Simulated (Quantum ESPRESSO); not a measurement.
## Single-point calculation of Cu (part 2 of 2)

Cu (Fm-3m, 1 atom in the cell); Kohn-Sham DFT of a periodic cell, PBE, JTH 2.0 PBE, no spin polarisation (Quantum ESPRESSO 7.5); cutoff 489.81 eV, 13×13×13 k-mesh, fermi-dirac of 0.05 eV. The structure derives from an entry of the Crystallography Open Database. The volume is scaled by 0.94.

Log, continued
```
          k =-0.2176-0.4351 0.4351 (   268 PWs)   bands (ev):

   -91.2864 -48.7231 -48.6388 -48.6256  16.4874  17.8824  18.5012  18.5136
    19.7914  22.3824  25.8423  37.8853  41.2034  42.8981  51.7784  52.4010

          k =-0.1632-0.3807 0.3807 (   269 PWs)   bands (ev):

   -91.2871 -48.7183 -48.6407 -48.6224  16.4304  17.9567  18.3813  18.5099
    19.6088  21.7191  27.0270  37.1614  42.4453  43.4651  51.1001  51.9678

          k =-0.1088-0.3264 0.3264 (   277 PWs)   bands (ev):

   -91.2896 -48.7037 -48.6406 -48.6179  15.9956  17.9454  18.1097  18.5667
    19.3257  20.6387  29.9849  36.8613  44.1569  44.4612  50.7918  51.3113

          k =-0.0544-0.2720 0.2720 (   272 PWs)   bands (ev):

   -91.2932 -48.6811 -48.6336 -48.6111  14.9938  17.7632  18.2842  18.6719
    19.0162  19.9996  33.5024  36.9911  45.8953  46.2653  50.2009  50.8651

          k = 0.0000-0.2176 0.2176 (   279 PWs)   bands (ev):

   -91.2972 -48.6608 -48.6236 -48.6071  13.8695  17.8381  18.4202  18.6737
    18.8747  19.5770  37.0652  37.8261  47.6777  48.6402  48.7546  51.2224

          k = 0.3264-0.0000 0.0000 (   290 PWs)   bands (ev):

   -91.2959 -48.6593 -48.6247 -48.6247  14.1141  17.5640  18.6731  18.8971
    18.8971  19.4422  39.9149  39.9149  41.3330  41.4140  45.3851  59.2457

          k = 0.3807 0.0544-0.0544 (   276 PWs)   bands (ev):

   -91.2926 -48.6751 -48.6292 -48.6289  14.9622  17.4018  18.5257  19.0195
    19.3134  19.5652  36.6475  38.9202  39.5496  41.9516  45.5753  58.7478

          k = 0.4351 0.1088-0.1088 (   275 PWs)   bands (ev):

   -91.2891 -48.6937 -48.6375 -48.6336  15.8721  17.3238  18.3453  18.9983
    19.7428  20.1324  32.9667  37.6604  38.4297  41.9826  48.0380  57.6824

          k = 0.4895 0.1632-0.1632 (   274 PWs)   bands (ev):

   -91.2864 -48.7078 -48.6477 -48.6349  16.5224  17.3735  18.2391  18.9172
    19.8496  21.4947  29.5790  36.0121  38.4898  41.9608  51.3287  56.1952

          k =-0.1632-0.4895 0.4895 (   269 PWs)   bands (ev):

   -91.2849 -48.7133 -48.6557 -48.6331  16.8133  17.4753  18.2328  18.8377
    19.8102  23.3252  26.7737  34.7095  39.1152  42.1469  54.6119  55.0219

          k =-0.1088-0.4351 0.4351 (   273 PWs)   bands (ev):

   -91.2851 -48.7111 -48.6621 -48.6294  16.9001  17.5923  18.1361  18.7892
    19.6241  23.4351  26.7765  33.8071  40.2771  42.6245  54.2032  54.6830

          k =-0.0544-0.3807 0.3807 (   272 PWs)   bands (ev):

   -91.2868 -48.7016 -48.6608 -48.6234  16.7278  17.7840  17.8572  18.7837
    19.3461  21.8370  29.5946  33.3591  41.9122  43.4448  53.5454  53.7290

          k = 0.0000-0.3264 0.3264 (   271 PWs)   bands (ev):

   -91.2897 -48.6903 -48.6503 -48.6173  16.0123  17.6890  18.0567  18.7960
    19.0731  20.7162  32.6182  33.7192  43.9374  44.6065  51.8721  53.2878

          k = 0.4351-0.0000 0.0000 (   274 PWs)   bands (ev):

   -91.2900 -48.6851 -48.6356 -48.6356  15.4946  17.2015  18.9303  19.3078
    19.3078  19.5878  37.1538  37.6988  37.6988  40.4925  43.7207  62.4959

          k = 0.4895 0.0544-0.0544 (   272 PWs)   bands (ev):

   -91.2872 -48.6993 -48.6424 -48.6396  16.0246  17.0757  18.9520  19.3761
    19.7378  20.1279  34.8605  35.2709  36.9980  41.0474  44.4847  61.4271

          k = 0.5439 0.1088-0.1088 (   269 PWs)   bands (ev):

   -91.2848 -48.7083 -48.6521 -48.6418  16.4454  17.0573  18.7533  19.3086
    19.8665  21.6948  31.6565  33.3623  36.8785  41.3346  47.2158  59.8001

          k =-0.1088-0.5439 0.5439 (   273 PWs)   bands (ev):

   -91.2834 -48.7102 -48.6662 -48.6408  16.7673  17.1360  18.5114  19.2124
    19.8414  23.7647  28.5704  31.9693  37.3633  41.5433  50.7817  58.4292

          k =-0.0544-0.4895 0.4895 (   274 PWs)   bands (ev):

   -91.2834 -48.7023 -48.6800 -48.6366  17.0467  17.2565  18.2261  19.1087
    19.6785  25.4622  26.6431  31.0461  38.4188  41.9234  54.7993  57.2960

          k = 0.0000-0.4351 0.4351 (   276 PWs)   bands (ev):

   -91.2846 -48.6965 -48.6820 -48.6302  17.1339  17.4773  17.9217  18.9782
    19.4722  23.5099  28.7821  31.0190  39.9668  42.5534  56.0315  56.0475

          k = 0.5439-0.0000 0.0000 (   278 PWs)   bands (ev):

   -91.2851 -48.7118 -48.6457 -48.6457  16.1355  16.9087  19.6928  19.6928
    19.7095  20.3987  32.9013  36.0747  36.0747  39.9667  43.0207  64.8404

          k = 0.5983 0.0544-0.0544 (   274 PWs)   bands (ev):

   -91.2834 -48.7183 -48.6516 -48.6477  16.2807  16.8497  19.5217  19.6422
    19.8822  21.8996  31.1408  33.9452  35.7483  40.5883  43.9567  63.4463

          k =-0.0544-0.5983 0.5983 (   276 PWs)   bands (ev):

   -91.2824 -48.7178 -48.6631 -48.6471  16.4914  16.9101  19.1283  19.5438
    19.8892  23.8051  29.8650  31.0213  36.0587  41.0579  46.8324  61.7637

          k = 0.0000-0.5439 0.5439 (   272 PWs)   bands (ev):

   -91.2824 -48.7086 -48.6755 -48.6426  16.7718  17.0649  18.6556  19.3772
    19.7823  25.6039  28.0679  29.7009  36.9778  41.4209  50.6027  59.8773

          k = 0.6527-0.0000 0.0000 (   262 PWs)   bands (ev):

   -91.2823 -48.7245 -48.6484 -48.6484  16.2162  16.7478  19.7828  19.9370
    19.9370  22.4611  29.6242  35.2059  35.2059  39.7165  42.7527  65.6773

          k = 0.0000-0.6527 0.6527 (   268 PWs)   bands (ev):

   -91.2820 -48.7240 -48.6544 -48.6493  16.2874  16.7698  19.7083  19.7340
    19.9496  23.3216  29.0835  33.5520  35.3125  40.4436  43.8020  64.4726

          k = 0.2176 0.1088 0.0000 (   282 PWs)   bands (ev):

   -91.3003 -48.6411 -48.6154 -48.6072  13.0648  17.9119  18.4958  18.5717
    18.9370  19.3371  39.6159  40.3859  45.8343  46.4869  49.6837  52.9071

          k = 0.2720 0.1632-0.0544 (   286 PWs)   bands (ev):

   -91.2965 -48.6659 -48.6241 -48.6118  14.0563  17.7775  18.4137  18.6632
    19.0199  19.5559  35.8900  39.2897  44.8434  46.4411  49.9722  51.6713

          k = 0.3264 0.2176-0.1088 (   276 PWs)   bands (ev):

   -91.2924 -48.6897 -48.6295 -48.6164  15.2114  17.7771  18.2524  18.6054
    19.3187  19.9402  32.1262  38.8799  43.1511  45.7880  50.3223  51.9758

          k = 0.3807 0.2720-0.1632 (   271 PWs)   bands (ev):

   -91.2890 -48.7112 -48.6332 -48.6207  16.0704  18.0192  18.1925  18.5202
    19.6131  20.6333  28.7652  38.8684  41.5934  45.1930  49.5886  52.7979

          k =-0.2720-0.3807 0.4895 (   269 PWs)   bands (ev):

   -91.2871 -48.7236 -48.6345 -48.6241  16.3655  17.9805  18.4491  18.5856
    19.7620  21.7701  26.2028  39.2091  40.4273  44.8534  49.2290  52.8533

          k = 0.3264 0.1088 0.0000 (   283 PWs)   bands (ev):

   -91.2951 -48.6665 -48.6267 -48.6199  14.3643  17.5924  18.4470  18.9001
    19.0355  19.5599  37.5002  38.0757  42.2214  44.1652  47.0611  55.4422

          k = 0.3807 0.1632-0.0544 (   278 PWs)   bands (ev):

   -91.2914 -48.6851 -48.6362 -48.6241  15.3891  17.4924  18.2417  18.9277
    19.3496  19.9853  33.9179  37.2765  40.2496  44.5830  48.7055  54.0500

          k = 0.4351 0.2176-0.1088 (   273 PWs)   bands (ev):

   -91.2881 -48.7030 -48.6429 -48.6283  16.2754  17.5400  18.0861  18.8427
    19.6539  20.8653  30.3957  37.1169  38.5128  44.4848  51.1297  53.4342

          k =-0.2176-0.4351 0.5439 (   272 PWs)   bands (ev):

   -91.2859 -48.7143 -48.6491 -48.6305  16.6819  17.6337  18.1550  18.7514
    19.7759  22.3550  27.3657  36.8362  37.7008  44.5517  51.1923  56.0092

          k =-0.1632-0.3807 0.4895 (   272 PWs)   bands (ev):

   -91.2854 -48.7170 -48.6527 -48.6293  16.7736  17.6625  18.2385  18.6991
    19.7328  23.3179  26.0585  35.8869  38.4042  44.9551  50.5897  56.2254

          k =-0.1088-0.3264 0.4351 (   268 PWs)   bands (ev):

   -91.2866 -48.7089 -48.6517 -48.6251  16.6559  17.7609  18.0140  18.7329
    19.5530  21.9199  28.3165  35.2790  39.6140  45.7718  50.0792  55.5610

          k =-0.0544-0.2720 0.3807 (   273 PWs)   bands (ev):

   -91.2893 -48.6955 -48.6468 -48.6205  16.0856  17.6615  18.0234  18.8162
    19.2590  20.7273  31.5456  35.1149  41.1992  47.0101  49.4785  53.6355

          k = 0.0000-0.2176 0.3264 (   276 PWs)   bands (ev):

   -91.2929 -48.6791 -48.6363 -48.6156  15.0624  17.6524  18.2390  18.9168
    18.9355  20.0144  34.8819  35.6905  43.0889  48.0223  48.7114  52.0643

          k = 0.4351 0.1088 0.0000 (   276 PWs)   bands (ev):

   -91.2895 -48.6896 -48.6390 -48.6330  15.7025  17.2575  18.4842  19.3051
    19.4017  19.9732  35.6951  36.1387  37.5872  42.8982  45.5939  57.7366

          k = 0.4895 0.1632-0.0544 (   272 PWs)   bands (ev):

   -91.2866 -48.7011 -48.6490 -48.6368  16.3602  17.2117  18.3484  19.2535
    19.6763  21.0219  32.3772  35.3915  35.9562  43.5179  47.7262  56.2225

          k =-0.1632-0.4895 0.5983 (   268 PWs)   bands (ev):

   -91.2845 -48.7078 -48.6593 -48.6376  16.7829  17.2672  18.2271  19.1269
    19.8072  22.7354  29.1381  33.9993  36.0045  43.7422  50.9790  55.0139

          k =-0.1088-0.4351 0.5439 (   270 PWs)   bands (ev):

   -91.2838 -48.7073 -48.6695 -48.6363  17.0450  17.3262  18.1222  19.0128
    19.7600  24.7423  26.5750  32.8384  36.7068  44.1645  53.2169  55.5308

          k =-0.0544-0.3807 0.4895 (   273 PWs)   bands (ev):

   -91.2845 -48.7017 -48.6742 -48.6324  17.1410  17.4536  17.9044  18.9640
    19.5797  23.6312  28.0751  32.1185  37.8577  44.9243  52.4977  57.4837

          k = 0.0000-0.3264 0.4351 (   274 PWs)   bands (ev):

   -91.2865 -48.6981 -48.6657 -48.6262  16.8432  17.6614  17.7350  18.9531
    19.3478  21.9172  30.7510  32.2609  39.3772  46.0337  51.1129  55.0992

          k = 0.5439 0.1088 0.0000 (   270 PWs)   bands (ev):

   -91.2849 -48.7090 -48.6488 -48.6438  16.3044  16.9860  18.9913  19.6404
    19.6918  21.2256  33.0920  34.3308  34.9026  42.0935  44.8172  60.0732

          k =-0.1088-0.5439 0.6527 (   272 PWs)   bands (ev):

   -91.2833 -48.7127 -48.6594 -48.6461  16.5602  17.0122  18.7797  19.4853
    19.8568  22.9954  31.2497  31.6552  34.7386  42.9319  47.1824  58.4794

          k =-0.0544-0.4895 0.5983 (   272 PWs)   bands (ev):

   -91.2826 -48.7076 -48.6731 -48.6444  16.8249  17.1314  18.4740  19.3113
    19.8393  25.1599  28.3890  30.4671  35.3336  43.4006  50.7550  56.9418

          k = 0.0000-0.4351 0.5439 (   274 PWs)   bands (ev):

   -91.2830 -48.6945 -48.6880 -48.6398  17.1213  17.2562  18.1150  19.1473
    19.7070  25.7763  27.2769  30.2607  36.4050  44.0387  54.7998  55.0605

          k =-0.0544-0.5983 0.7071 (   272 PWs)   bands (ev):

   -91.2823 -48.7209 -48.6548 -48.6509  16.3594  16.8344  19.3987  19.6871
    19.9366  23.2120  29.7584  33.5804  34.1244  41.7086  44.4892  62.1579

          k = 0.0000-0.5439 0.6527 (   274 PWs)   bands (ev):

   -91.2820 -48.7168 -48.6642 -48.6495  16.5473  16.9419  18.9934  19.5307
    19.9336  24.5782  29.2786  31.0460  34.3741  42.7452  47.0121  59.9003

          k = 0.4351 0.2176 0.0000 (   272 PWs)   bands (ev):

   -91.2882 -48.6944 -48.6498 -48.6279  16.2469  17.4195  18.0301  19.1842
    19.3098  20.8170  33.0858  34.0282  38.2467  46.7214  48.6105  53.0699

          k =-0.2176-0.4351 0.6527 (   269 PWs)   bands (ev):

   -91.2856 -48.7021 -48.6605 -48.6325  16.8525  17.4676  17.8605  19.0777
    19.5816  22.1635  30.0370  33.7172  36.5450  47.1759  49.7762  53.4880

          k =-0.1632-0.3807 0.5983 (   271 PWs)   bands (ev):

   -91.2842 -48.7071 -48.6668 -48.6360  17.1070  17.4029  17.9514  18.9676
    19.7370  24.0330  27.1510  34.1684  35.2343  47.0493  50.1197  56.2189

          k =-0.1632-0.4895 0.7071 (   269 PWs)   bands (ev):

   -91.2844 -48.7047 -48.6605 -48.6409  16.7335  17.2171  18.2139  19.3816
    19.6893  22.4734  31.7584  32.8181  33.8813  45.8204  48.3290  54.7951

          k =-0.1088-0.4351 0.6527 (   268 PWs)   bands (ev):

   -91.2830 -48.7032 -48.6718 -48.6438  16.9718  17.3217  18.0530  19.2216
    19.8291  24.4605  29.0362  32.2905  32.9721  46.7962  50.7827  53.8130

          k =-0.0544-0.3807 0.5983 (   269 PWs)   bands (ev):

   -91.2828 -48.6970 -48.6818 -48.6430  17.1434  17.4223  17.8709  19.1090
    19.8233  26.0760  27.1360  31.3827  33.7094  47.4255  51.6833  54.9430

          k = 0.0000-0.3264 0.5439 (   271 PWs)   bands (ev):

   -91.2837 -48.6983 -48.6770 -48.6387  17.1647  17.6015  17.6029  19.1201
    19.6896  23.9463  29.3641  31.3011  34.9384  48.2150  50.1731  54.2895

          k =-0.0544-0.4895 0.7071 (   269 PWs)   bands (ev):

   -91.2823 -48.7100 -48.6666 -48.6496  16.7175  17.1017  18.5526  19.4020
    19.9363  24.7388  30.1960  31.0355  32.3431  45.3708  48.1619  56.7098

          k = 0.0000-0.4351 0.6527 (   270 PWs)   bands (ev):

   -91.2821 -48.7017 -48.6777 -48.6490  16.9150  17.2883  18.2010  19.2332
    19.9336  26.4189  28.5941  29.8985  32.6111  46.6312  51.1100  54.5688

          k =-0.0544-0.3807 0.7071 (   272 PWs)   bands (ev):

   -91.2822 -48.6950 -48.6839 -48.6498  17.0241  17.5566  17.8193  19.1463
    19.9345  26.5684  28.5999  30.6331  31.3547  49.6955  50.7390  53.0089

     the Fermi energy is    21.6737 ev

!    total energy              =    -486.87184990 Ry
     total all-electron energy =      -486.871850 Ry
     estimated scf accuracy    <          2.1E-12 Ry
     smearing contrib. (-TS)   =      -0.00020127 Ry
     internal energy E=F+TS    =    -486.87164862 Ry

     The total energy is F=E-TS. E is the sum of the following terms:
     one-electron contribution =    -243.18742364 Ry
     hartree contribution      =      79.49791878 Ry
     xc contribution           =     -31.62133647 Ry
     ewald contribution        =    -247.33392580 Ry
     one-center paw contrib.   =     -44.22688150 Ry

     convergence has been achieved in   9 iterations

     Forces acting on atoms (cartesian axes, Ry/au):

     atom    1 type  1   force =     0.00000000    0.00000000    0.00000000

     Total force =     0.000000     Total SCF correction =     0.000000

     Computing stress (Cartesian axis) and pressure

          total   stress  (Ry/bohr**3)                   (kbar)     P=       88.39
   0.00060086  -0.00000000  -0.00000000           88.39       -0.00       -0.00
  -0.00000000   0.00060086  -0.00000000           -0.00       88.39       -0.00
  -0.00000000  -0.00000000   0.00060086           -0.00       -0.00       88.39

=------------------------------------------------------------------------------=
   JOB DONE.
=------------------------------------------------------------------------------=
```

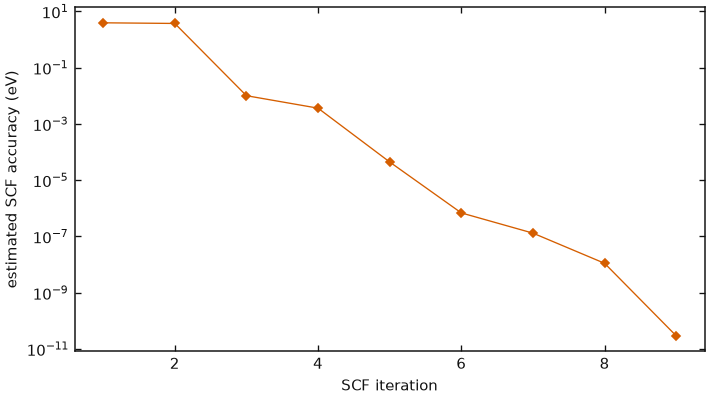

Figure 1. Convergence of the self-consistent field: estimated SCF accuracy against the iteration. The field takes 9 iterations in all.

This output came from the following input.

Input file
```
&CONTROL
  calculation = 'scf'
  prefix = 'pwscf'
  outdir = './tmp'
  pseudo_dir = './pseudo'
  tprnfor = .true.
  tstress = .true.
  disk_io = 'nowf'
/
&SYSTEM
  ibrav = 0
  nat = 1
  ntyp = 1
  ecutwfc = 36
  ecutrho = 216
  nbnd = 16
  occupations = 'smearing'
  smearing = 'fd'
  degauss = 0.00367493
/
&ELECTRONS
  conv_thr = 2d-10
  electron_maxstep = 120
  mixing_beta = 0.5
/
ATOMIC_SPECIES
Cu    63.5460 Cu.GGA_PBE-JTH.UPF
CELL_PARAMETERS angstrom
   0.0000000000    1.7706018915    1.7706018915
   1.7706018915    0.0000000000    1.7706018915
   1.7706018915    1.7706018915    0.0000000000
ATOMIC_POSITIONS crystal
Cu     0.0000000000    0.0000000000    0.0000000000
K_POINTS automatic
13 13 13 0 0 0
```

Run as:
```bash
OMP_NUM_THREADS=1 pw.x -in pw.in > pw.out
```

Summary

```json
{"quantity": "outcome", "value": "converged"}
{"quantity": "space group (tolerance 0.01 Å)", "value": "Fm-3m (225)"}
{"quantity": "electrons treated", "value": "19"}
{"quantity": "free energy", "value": "−6624.2290 eV"}
{"quantity": "Fermi energy", "value": "21.674 eV"}
{"quantity": "gap on the k-point mesh", "value": "none (metallic)"}
{"quantity": "pressure", "value": "8.84 GPa"}
{"quantity": "largest force (length of the vector)", "value": "under 0.001 eV/Å"}
{"quantity": "hardware", "value": "1 thread of Intel Xeon @ 2.80GHz (Skylake/Cascade Lake), 24 GiB of memory available, shared host"}
{"quantity": "wall time", "value": "6.1 s"}
{"quantity": "peak memory", "value": "0.06 GiB"}
```

Notes

The cell is under a pressure of 8.8 GPa at this level, so it is not at its equilibrium volume.
